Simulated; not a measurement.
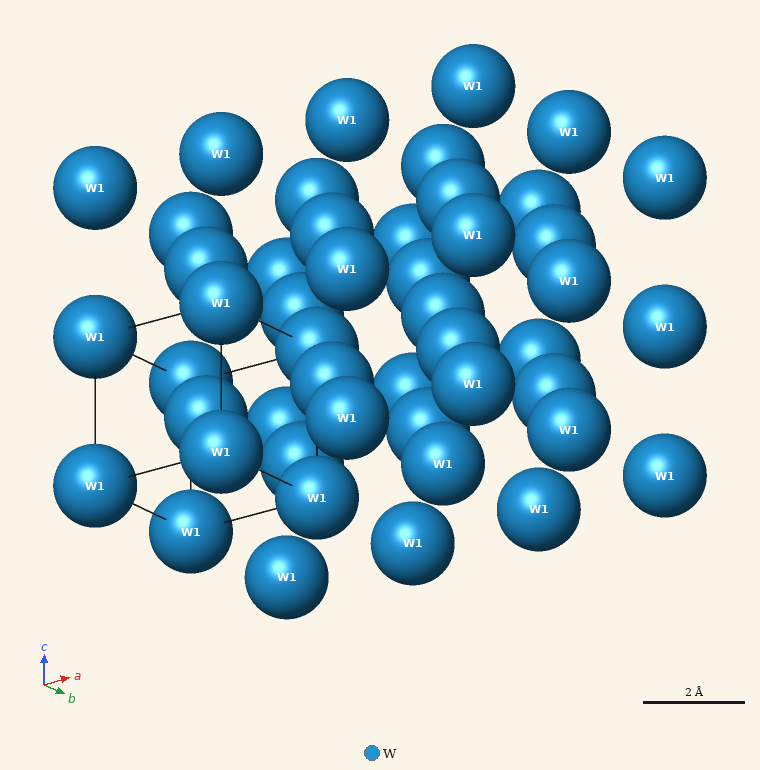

Fig. 1: The structure as given in the input (spheres-only view of the cell of the calculation, repeated 3 × 2 × 2, seen at an oblique angle; atoms are numbered from 1 in the order of the input). An atom can appear more than once, as a periodic image.

W: geometry relaxation

W (2 atoms in the cell), computed with DFT r2SCAN, scalar-relativistic, plane waves, PAW, no spin polarisation.

The structure derives from a Materials Project entry. It belongs to a series of runs on one base structure; here: uniaxial strain along a, b, c and atoms relaxed: -1.0 %. Figures and captions count atoms from 1; the log counts them from 0 in places.

The program's output
```
Engine: dft, aarch64-unknown-linux-gnu
Pseudopotentials: kind: paw
Pseudopotential: W, paw, valence charge 14, recommended cutoff 500 eV (meta_gga), W.paw
Functional definition: r2SCAN
  parameter k0 = 0.174
  parameter k1 = 0.065
  parameter a1 = 4.9479
  exchange = r2scan_x(k0 = k0, k1 = k1, a1 = a1)
  correlation = r2scan_c
Crystal: 2 atoms, lattice volume = 31.646 Å³
Basis set: ecut = 500 eV, 791 PW (Γ), exchange–correlation on 96×96×96 points (64 copies of the dense FFT grid, shifted against one another)
Bands: 18, of which v1, the nominal top of the filled ones, is band 14 counted from 1 (13 counted from 0)
Symmetry: 32 space group operations
Space group: I4/mmm (ITA 139), of the structure as read, at distance tolerance 3.2e-5 Å
k-points: 405 of 4096
Non-local potential: W, projectors of the file, l = 0: 3, l = 1: 2, l = 2: 2, l = 3: 1
PAW form: soft (Blöchl's): semilocal exchange-correlation on the pseudo side does not see the compensation charge
PAW frozen core: W, regenerated for the run's functional (the file was generated under x = pbe(κ = 0.804, μ = 0.2195149727645171), c = pbe(β = 0.06672455060314922))
PAW one-centre angular grid: W, 590 points (default); XC on 160 Gauss nodes
Initial density: superposition of atomic densities (neutral atoms: chi_scale 0, normalization atom), corrected by the library's trained network
Initial wavefunctions: pseudopotential atomic-orbital guess
Functional: x = r2scan, c = r2scan; τ floored in thin density (d = 2e-4 eV/Å³)
SCF iter   1: F=—  HF=-20794.556135 eV  |F-HF|=—  |Δ(HF+E_count)|=         —  Δρ=6.32e-3  dr2=4.07e-3  dr2_τ=1.06e-1  ethr=1.77e-3  ⟨swp⟩=5.1  Hψ=32250  notcnv=0
preconditioner: auto → none  [metal: Δε(μ)=0.005 eV  Ē_g=5.971 eV  σ=0.100 eV  W_gap=0.03  n_scr=6 (ndim 8)  ℏωp=22.9 eV  f_vac=0.000  D(μ)=1.24/eV (n_scr^D=6)  sad-step TF]
SCF iter   2: F=—  HF=-20794.590985 eV  |F-HF|=—  |Δ(HF+E_count)|=   3.48e-2  Δρ=4.24e-3  dr2=1.60e-3  dr2_τ=3.62e-4  ethr=1.45e-5  ⟨swp⟩=2.0  Hψ=15267  notcnv=0
SCF iter   3: F=—  HF=-20794.592263 eV  |F-HF|=—  |Δ(HF+E_count)|=   1.28e-3  Δρ=5.10e-4  dr2=3.80e-5  dr2_τ=2.20e-5  ethr=5.71e-6  ⟨swp⟩=3.0  Hψ=13277  notcnv=0
SCF iter   4: F=—  HF=-20794.592268 eV  |F-HF|=—  |Δ(HF+E_count)|=   5.29e-6  Δρ=2.35e-4  dr2=4.39e-6  dr2_τ=2.76e-6  ethr=1.36e-7  ⟨swp⟩=2.9  Hψ=12331  notcnv=0
SCF iter   5: F=—  HF=-20794.592271 eV  |F-HF|=—  |Δ(HF+E_count)|=   2.70e-6  Δρ=4.66e-5  dr2=2.04e-7  dr2_τ=1.35e-7  ethr=1.57e-8  ⟨swp⟩=2.8  Hψ=13338  notcnv=0
SCF iter   6: F=-20794.592271 eV  HF=-20794.592271 eV  |F-HF|=1.06e-8  |Δ(HF+E_count)|=   2.15e-7  Δρ=1.06e-5  dr2=1.08e-8  dr2_τ=1.79e-9  ethr=3.57e-10  ⟨swp⟩=5.5  Hψ=26693  notcnv=0
SCF 1 converged in 6 iterations: F = -20794.592271 eV  dr2 = 1.08e-8
  greatest PAW one-centre occupation: 0.999 electrons in one spin orbital (limit 2), on the W atom at site 1 (counted from 0), in its partial waves of l = 0
relax step   1: F+E_penalty+E_count = -20794.59227112 eV  Δ(F+E_penalty+E_count) = +0.000e0 eV  max|allowed force component| = 1.183e-30 eV/Å  Δτ_max = 0.0000 Å  P = +1.811 GPa  Ω = 31.646 Å³  fix = [a, alpha, beta, gamma]  reactions: a +4.362 GPa  (6 SCF iters, dr2 threshold 1.00e-7 eV, accepted)
Crystal: 2 atoms, lattice volume = 31.826 Å³
Initial density: handed on by an earlier stage of this run
Initial wavefunctions: those handed on with the density
iter 1 solved again at ethr=9.68e-8 eV; its pass at ethr=3.10e-3 eV (dr2=2.71e-5 eV) is discarded
SCF iter   1: F=—  HF=-20794.590156 eV  |F-HF|=—  |Δ(HF+E_count)|=         —  Δρ=4.01e-4  dr2=2.68e-5  dr2_τ=1.50e-3  ethr=9.68e-8  ⟨swp⟩=3.3  Hψ=45346  notcnv=0
preconditioner: auto → none  [metal: Δε(μ)=0.017 eV  Ē_g=5.963 eV  σ=0.100 eV  W_gap=0.10  n_scr=6 (ndim 8)  ℏωp=22.8 eV  f_vac=0.000  D(μ)=1.17/eV (n_scr^D=6)]
SCF iter   2: F=—  HF=-20794.591588 eV  |F-HF|=—  |Δ(HF+E_count)|=   1.43e-3  Δρ=2.23e-4  dr2=5.31e-6  dr2_τ=1.30e-6  ethr=9.59e-8  ⟨swp⟩=2.6  Hψ=13510  notcnv=0
SCF iter   3: F=—  HF=-20794.591594 eV  |F-HF|=—  |Δ(HF+E_count)|=   5.92e-6  Δρ=1.19e-4  dr2=1.48e-6  dr2_τ=2.64e-7  ethr=1.90e-8  ⟨swp⟩=2.2  Hψ=11278  notcnv=0
SCF iter   4: F=-20794.591596 eV  HF=-20794.591596 eV  |F-HF|=1.32e-9  |Δ(HF+E_count)|=   1.86e-6  Δρ=2.72e-6  dr2=7.98e-10  dr2_τ=1.91e-9  ethr=7.14e-10  ⟨swp⟩=3.5  Hψ=31774  notcnv=0
SCF 2 converged in 4 iterations: F = -20794.591596 eV  dr2 = 7.98e-10
relax step   2: F+E_penalty+E_count = -20794.59159562 eV  Δ(F+E_penalty+E_count) = +6.755e-4 eV  max|allowed force component| = 3.994e-30 eV/Å  Δτ_max = 0.0000 Å  P = +0.002 GPa  Ω = 31.826 Å³  energy of the carried Pulay correction = -9.508e-5 eV  fix = [a, alpha, beta, gamma]  (4 SCF iters, dr2 threshold 2.00e-7 eV, rejected (line search))
Crystal: 2 atoms, lattice volume = 31.692 Å³
iter 1 solved again at ethr=5.14e-8 eV; its pass at ethr=3.10e-3 eV (dr2=1.44e-5 eV) is discarded
SCF iter   1: F=—  HF=-20794.591532 eV  |F-HF|=—  |Δ(HF+E_count)|=         —  Δρ=2.97e-4  dr2=1.44e-5  dr2_τ=8.26e-4  ethr=5.14e-8  ⟨swp⟩=3.3  Hψ=44834  notcnv=0
preconditioner: auto → none  [metal: Δε(μ)=0.004 eV  Ē_g=5.989 eV  σ=0.100 eV  W_gap=0.02  n_scr=6 (ndim 8)  ℏωp=22.8 eV  f_vac=0.000  D(μ)=1.21/eV (n_scr^D=6)]
SCF iter   2: F=—  HF=-20794.592319 eV  |F-HF|=—  |Δ(HF+E_count)|=   7.86e-4  Δρ=1.66e-4  dr2=2.93e-6  dr2_τ=7.31e-7  ethr=5.14e-8  ⟨swp⟩=2.7  Hψ=13633  notcnv=0
SCF iter   3: F=—  HF=-20794.592322 eV  |F-HF|=—  |Δ(HF+E_count)|=   2.73e-6  Δρ=8.84e-5  dr2=7.99e-7  dr2_τ=1.50e-7  ethr=1.05e-8  ⟨swp⟩=2.2  Hψ=11607  notcnv=0
SCF iter   4: F=—  HF=-20794.592323 eV  |F-HF|=—  |Δ(HF+E_count)|=   1.02e-6  Δρ=2.05e-6  dr2=3.92e-10  dr2_τ=5.68e-10  ethr=2.85e-9  ⟨swp⟩=2.1  Hψ=11894  notcnv=0
SCF iter   5: F=—  HF=-20794.592323 eV  |F-HF|=—  |Δ(HF+E_count)|=   1.06e-9  Δρ=4.91e-7  dr2=2.64e-11  dr2_τ=1.48e-11  ethr=1.40e-12  ⟨swp⟩=2.3  Hψ=13220  notcnv=0
SCF iter   6: F=-20794.592323 eV  HF=-20794.592323 eV  |F-HF|=2.55e-11  |Δ(HF+E_count)|=  5.09e-11  Δρ=8.38e-8  dr2=9.36e-13  dr2_τ=2.13e-13  ethr=1.00e-12  ⟨swp⟩=6.1  Hψ=30848  notcnv=0
SCF 3 converged in 6 iterations: F = -20794.592323 eV  dr2 = 9.36e-13
relax step   3: F+E_penalty+E_count = -20794.59232258 eV  Δ(F+E_penalty+E_count) = -5.147e-5 eV  max|allowed force component| = 2.800e-29 eV/Å  Δτ_max = 0.0000 Å  P = +1.346 GPa  Ω = 31.692 Å³  energy of the carried Pulay correction = -2.423e-5 eV  fix = [a, alpha, beta, gamma]  reactions: a +4.044 GPa  (6 SCF iters, accepted)
Initial wavefunctions: pseudopotential atomic-orbital guess (no wavefunctions were taken with the density)
iter 1 solved again at ethr=1.10e-8 eV; its pass at ethr=3.10e-3 eV (dr2=3.09e-6 eV) is discarded
SCF iter   1: F=—  HF=-20794.592347 eV  |F-HF|=—  |Δ(HF+E_count)|=         —  Δρ=4.66e-5  dr2=1.35e-8  dr2_τ=1.21e-8  ethr=1.10e-8  ⟨swp⟩=4.0  Hψ=55216  notcnv=0
preconditioner: auto → none  [metal: Δε(μ)=0.005 eV  Ē_g=5.989 eV  σ=0.100 eV  W_gap=0.03  n_scr=6 (ndim 8)  ℏωp=22.8 eV  f_vac=0.000  D(μ)=1.20/eV (n_scr^D=6)]
SCF iter   2: F=—  HF=-20794.592349 eV  |F-HF|=—  |Δ(HF+E_count)|=   1.48e-6  Δρ=2.33e-5  dr2=3.28e-9  dr2_τ=4.81e-8  ethr=4.81e-11  ⟨swp⟩=2.5  Hψ=11403  notcnv=0
SCF iter   3: F=—  HF=-20794.592349 eV  |F-HF|=—  |Δ(HF+E_count)|=   5.03e-7  Δρ=2.00e-6  dr2=9.81e-11  dr2_τ=3.91e-10  ethr=1.17e-11  ⟨swp⟩=2.0  Hψ=11961  notcnv=0
SCF iter   4: F=—  HF=-20794.592349 eV  |F-HF|=—  |Δ(HF+E_count)|=   3.46e-9  Δρ=2.23e-7  dr2=4.76e-12  dr2_τ=2.34e-12  ethr=1.00e-12  ⟨swp⟩=2.0  Hψ=9894  notcnv=0
SCF iter   5: F=-20794.592349 eV  HF=-20794.592349 eV  |F-HF|=1.82e-11  |Δ(HF+E_count)|=  2.18e-11  Δρ=3.50e-8  dr2=2.56e-13  dr2_τ=6.04e-14  ethr=1.00e-12  ⟨swp⟩=5.9  Hψ=29468  notcnv=0
SCF 4 converged in 5 iterations: F = -20794.592349 eV  dr2 = 2.56e-13
relax step   4: F+E_penalty+E_count = -20794.59234918 eV  Δ(F+E_penalty+E_count) = -2.660e-5 eV  max|allowed force component| = 2.584e-29 eV/Å  Δτ_max = 0.0000 Å  P = +1.347 GPa  Ω = 31.692 Å³  fix = [a, alpha, beta, gamma]  reactions: a +4.045 GPa  stress off target by 2.43e-3 GPa on what of the cell is left free  SCF on the basis re-selected at this cell (its energy is not comparable with the rows above)  (5 SCF iters)
```

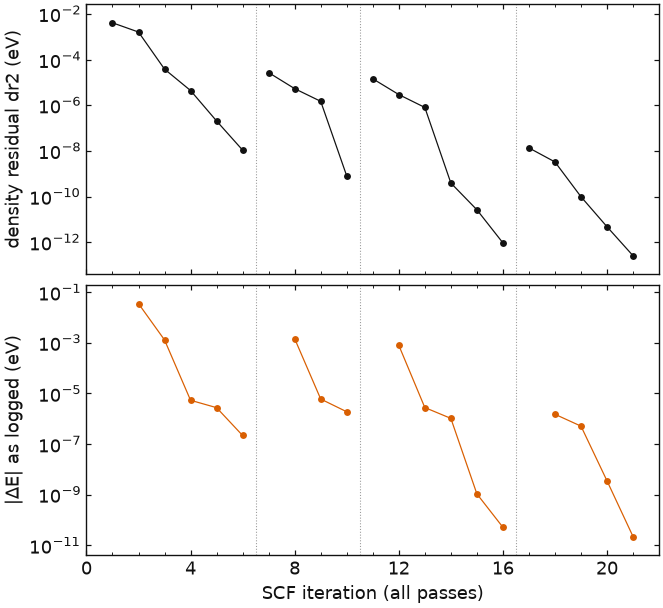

Fig. 2: Convergence of the self-consistent field: density residual dr2 and size of the energy change against the SCF iteration. The dotted lines part the SCF passes of the relaxation: geometry steps, rejected trials and re-solves on a re-selected basis. The passes take 6, 4, 6 and 5 iterations.

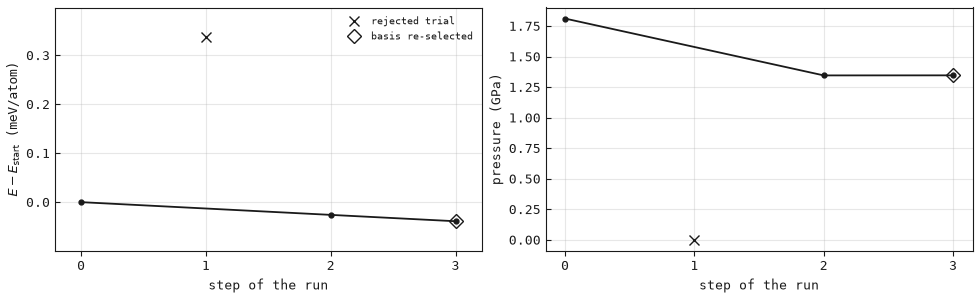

Fig. 3: Progress of the relaxation, step by step (the first geometry is step 0 here and step 1 in the log). After 2 geometry steps the energy has fallen by next to nothing (0.0 meV per atom). All forces vanish by symmetry, so only the cell relaxes. Pressure: 1.81 GPa at the start and 1.35 GPa at the end. The line search rejected the trial step at point 1 (counted from 0) and went back. No atom moves by more than 0.005 Å relative to the cell. The volume changes by +0.1 %, with a stays at 3.137 Å, b = c 3.176 → 3.179 Å (+0.1 %). The space group stays I4/mmm (No. 139). A last SCF at the same geometry on a re-selected plane-wave basis shifts the energy by next to nothing (0.0 meV per atom). (Atoms are counted from 1 in the order of the input.)

```
basis re-selected at this cell: Δ(F+E_penalty+E_count) = -2.660e-5 eV, ΔP = +0.001 GPa vs the last step (what re-selecting the basis moved, of the pressure what is left beyond the Pulay correction that the steps carried, after the strain that the cell walked since its last selection, with what the two solves' SCF thresholds leave and, on support functions, any second-order correction that the steps lacked; it is no measure of the basis error at this ecutwfc). This SCF's stress stands 2.43e-3 GPa from its target on what of the cell is left free (relax.cell.stress_tol is 1.50e-2 GPa) and its largest allowed force component is 2.58e-29 eV/Å (relax.f_tol is 8.00e-3 eV/Å): within both
SCF converged after 5 iterations
Free energy (F): -20794.592349 eV
Harris-Foulkes:  -20794.592349 eV  (|F-HF|=1.82e-11)
Internal energy: -20794.586325 eV  (E = F + TS)
E sigma→0 (E₀):  -20794.589337 eV
Entropy (-TS):   -0.006024 eV (-3.012 meV/atom)
Fermi energy:    22.507083 eV
--- Per-component energies (eV) ---
  E_band       = -191.698789
  E_kinetic    = 901.924310
  E_local      = -1198.015306  (includes V_loc(G=0)·N_el)
  E_nonlocal   = 1.937115
  E_hartree    = 431.096145
  E_xc         = -498.433646
  E_vxc        = -520.242508  (∫ρ·V_xc dr)
  E_paw        = -17186.282272  (= ΣΔE_a)
  E_vpaw       = -266.319063  (= ΣTr[D̂ρ^β])
  E_aug_tail   = -0.000102  (compensation charges beyond the density's cutoff)
  E_vtau       = 26.824491  (kinetic-family band-sum trace: ∫τ·v_τ [+ j·A + Jᵃ·Aᵃ] dr)
  E_ewald      = -3245.636671
  E_core_change = -1.175898  (= ΣΔE_core)
  E_smearing   = -0.006024  (= −TS)
  E_closure    = 0.000000  (closes the sum)
  Σ components = -20794.592349   (vs F -20794.592349, Δ=0.00e0)
--- Forces (eV/Å), atoms counted from 1 ---
  atom   1  W     -0.00000000     0.00000000     0.00000000
  atom   2  W     -0.00000000    -0.00000000     0.00000000
  max |Σ_I F_I| component: 2.41e-29 eV/Å
--- Stress (GPa, compression-positive) ---
        4.044537       0.000000      -0.000000
        0.000000      -0.002433       0.000000
       -0.000000       0.000000      -0.002433
  P = ⅓ Tr σ = 1.3466 GPa (13.466 kbar)
--- Band table (eV; the first three rows and the last of 405) ---
  k-point 0: bands = ["-53.5580", "-53.2991", "-17.4354", "-17.4354", "-17.3952", "-16.4640", "-16.4640", "-16.4595", "12.3587", "16.4364", "16.4723", "21.0583", "21.2480", "21.2480", "24.8926", "25.1486", "27.7850", "27.7850"]
  k-point 1: bands = ["-53.5552", "-53.3013", "-17.4354", "-17.4259", "-17.3860", "-16.4836", "-16.4730", "-16.4682", "12.4576", "16.5039", "16.5340", "21.0496", "21.2383", "21.2930", "24.7660", "25.1669", "27.3434", "27.3457"]
  k-point 2: bands = ["-53.5470", "-53.3077", "-17.4342", "-17.3976", "-17.3587", "-16.5402", "-16.4999", "-16.4939", "12.7493", "16.6686", "16.7447", "21.0298", "21.2157", "21.4276", "24.3438", "25.2907", "26.3896", "26.4417"]
  k-point 404: bands = ["-53.3986", "-53.3986", "-17.1662", "-17.1662", "-17.1524", "-17.1524", "-17.1524", "-17.1524", "19.2687", "19.2687", "19.2687", "19.2687", "19.3555", "19.3555", "26.0386", "26.0386", "26.1574", "26.1574"]
--- Relaxed structure (3 steps of the walk, 2 accepted, 1 SCFs on fresh bases) ---
  F+E_penalty+E_count = -20794.59234918 eV   max|allowed force component| = 2.584e-29 eV/Å   (the final SCF, on the basis selected at the relaxed cell)
  cell:  # Å, volume = 31.6920 Å³
    - [3.1367170597, -1.7246339012578243e-129, 2.5139684101024046e-130]
    - [-1.7464095818402303e-129, 3.178607595477515, 0.0]
    - [2.545710435498474e-130, 0.0, 3.178607595477515]
  atoms:
    - { symbol: W, position: [0.0, 0.0, 0.0] }
    - { symbol: W, position: [0.5, 0.49999999999999994, 0.49999999999999994] }
```

Trajectory as extended XYZ (Å, eV, eV/Å), 4 frames, from step=1 to step=4
```
2
Lattice="3.1367 0.0000 0.0000 0.0000 3.1763 0.0000 0.0000 0.0000 3.1763" Properties=species:S:1:pos:R:3:forces:R:3 step=1 energy=-20794.59227 pressure_GPa=1.81
W     0.0000    0.0000    0.0000    0.0000   0.0000   0.0000
W     1.5684    1.5882    1.5882    0.0000   0.0000   0.0000
2
Lattice="3.1367 0.0000 0.0000 0.0000 3.1853 0.0000 0.0000 0.0000 3.1853" Properties=species:S:1:pos:R:3:forces:R:3 step=2 energy=-20794.59160 pressure_GPa=0.00 accepted=F
W     0.0000    0.0000    0.0000    0.0000   0.0000   0.0000
W     1.5684    1.5926    1.5926    0.0000   0.0000   0.0000
2
Lattice="3.1367 0.0000 0.0000 0.0000 3.1786 0.0000 0.0000 0.0000 3.1786" Properties=species:S:1:pos:R:3:forces:R:3 step=3 energy=-20794.59232 pressure_GPa=1.35
W     0.0000    0.0000    0.0000    0.0000   0.0000   0.0000
W     1.5684    1.5893    1.5893    0.0000   0.0000   0.0000
2
Lattice="3.1367 0.0000 0.0000 0.0000 3.1786 0.0000 0.0000 0.0000 3.1786" Properties=species:S:1:pos:R:3:forces:R:3 step=4 energy=-20794.59235 pressure_GPa=1.35
W     0.0000    0.0000    0.0000    0.0000   0.0000   0.0000
W     1.5684    1.5893    1.5893    0.0000   0.0000   0.0000
```

This output came from the following input.

Input
```yaml
crystal:
  lattice:
    - [3.1367170597, 0.0, 0.0]
    - [0.0, 3.1763220731, 0.0]
    - [0.0, 0.0, 3.1763220731]
  atoms:
    - { symbol: W, position: [0.0, 0.0, 0.0] }
    - { symbol: W, position: [0.5, 0.5, 0.5] }
basis:
  ecutwfc: 500
kpoints:
  mp_grid: { grid: [16, 16, 16] }
hamiltonian:
  xc: r2scan
scf:
  occupations: { method: gaussian, width: 0.1 }
output:
  forces: true
  stress: true
  eigenvalues: true
relax:
  adjacent_minimum: "off"
  f_tol: 0.008
  max_steps: 40
  cell: { stress_tol: 0.015, fix: [a, angles] }
```

Run as:
```bash
dft run input.yaml --threads 1 --pin off --max-ram 2560MiB --backend cpu --events-out ev --progress --plain --runs-dir out
```

Key numbers

| quantity | value |
| --- | --- |
| outcome | converged |
| space group (tolerance 0.01 Å) | I4/mmm (139) |
| electrons treated | 28 |
| free energy | −20794.5923 eV |
| Fermi energy | 22.507 eV |
| gap on the k-point mesh | none (metallic) |
| pressure | 1.35 GPa |
| final volume | 31.69 Å³ |
| largest force (length of the vector) at the end | under 0.001 eV/Å |
| final cell | a = 3.137 Å, b = 3.179 Å, c = 3.179 Å, α = 90.00°, β = 90.00°, γ = 90.00° |
| hardware | 1 thread of Arm Neoverse V2, 24 GiB of memory available, shared host |
| wall time | 87 s |
| peak memory | 0.57 GiB |

Remarks

Spin–orbit coupling is left out, which matters for W.
